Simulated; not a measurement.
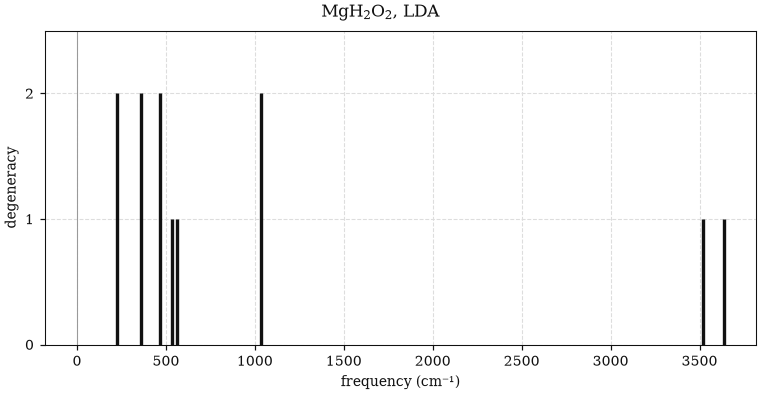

Zone-centre optical phonon frequencies (the three acoustic modes are left out) for MgH₂O₂, space group P-3m1 (No. 164).

No frequency is imaginary, so the structure is stable to these displacements (zone-boundary modes weren't tested here). The highest mode lies at 3635.4 cm⁻¹ (without the field of polar modes). The optical modes lie at 223.8 (×2), 360.9 (×2), 464.4 (×2), 535.6, 560.3, 1036.2 (×2), 3520.1, 3635.4 cm⁻¹.

How it was computed, with an electronic-structure code: harmonic phonon frequencies at the zone centre with atoms at rest in the given cell, without the long-range term of polar modes, the three translations left out, imaginary frequencies are negative; plane waves with PAW datasets, Γ-centred k mesh. Level: LDA, no spin polarisation.

- wave cutoff: 420 eV
- k mesh: 9×9×6
- occupations: fixed
- pressure: 15 GPa
- phonon method: linear response

Structure:
```yaml
crystal:
  lattice:
    - [2.97866, 0.00000, 0.00000]
    - [-1.48933, 2.57960, 0.00000]
    - [0.00000, 0.00000, 4.17250]
  atoms:
    - { symbol: Mg, position: [0.00000, 0.00000, 0.00000] }
    - { symbol: H, position: [0.33333, 0.66667, 0.48024] }
    - { symbol: H, position: [0.66667, 0.33333, 0.51976] }
    - { symbol: O, position: [0.33333, 0.66667, 0.24622] }
    - { symbol: O, position: [0.66667, 0.33333, 0.75378] }
```

Limits of the calculation: odd k mesh can miss points on the zone edge.

Input of the run:
```
crystal:
  lattice:
    - [2.9786620165, 0.0, 0.0]
    - [-1.4893310083, 2.5795969756, 0.0]
    - [0.0, 0.0, 4.1724972386]
  atoms:
    - { symbol: Mg, position: [0.0, 0.0, 0.0] }
    - { symbol: H, position: [0.3333333333, 0.6666666667, 0.4802449737] }
    - { symbol: H, position: [0.6666666667, 0.3333333333, 0.5197550263] }
    - { symbol: O, position: [0.3333333333, 0.6666666667, 0.2462160126] }
    - { symbol: O, position: [0.6666666667, 0.3333333333, 0.7537839874] }
basis:
  ecutwfc: 420
kpoints:
  mp_grid: { grid: [9, 9, 6] }
hamiltonian:
  xc: lda
scf:
  occupations: { method: fixed }
output:
  eigenvalues: true
phonons:
  method: dfpt
  dielectric: true
  rigid_motions: translations
  eigenvectors: true
```

Launched with:
```bash
dft run input.yaml --threads 1 --pin off --max-ram 1228MiB --backend cpu --events-out ev --progress --plain --runs-dir out
```

Cost: the LDA phonon run behind this took 1.7 min of wall time on one thread of Arm Neoverse N1. The host was shared, so the time is rough. The program was a development build.
